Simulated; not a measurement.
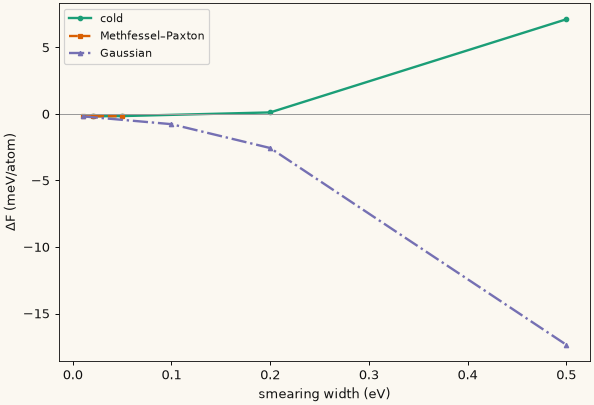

Free energy against smearing width for several smearing schemes.
Hf$_{3}$N$_{2}$ (R-3m, 5 atoms in the cell); DFT r2SCAN, scalar-relativistic, plane waves, PAW; cutoff 500 eV, 12×12×12 k-mesh.
ΔF is counted from the tetrahedron result.

Q: How far does each scheme shift the free energy at its largest width?

A: Cold smearing: 7.1 meV/atom at 0.5 eV. Methfessel–Paxton smearing: within 1 meV/atom of zero at 0.05 eV. Gaussian smearing: −17 meV/atom at 0.5 eV. Plain smearing lowers the free energy by a term of second order in the width; Methfessel–Paxton and cold smearing are built to cancel that term.

Timing: 12 timed runs behind this (r2SCAN single point) took 2.4 to 3.4 min of wall time each (median 2.7 min), on one thread of Intel Xeon at 2.5 GHz (Skylake/Cascade Lake). Shared hosts; development build.
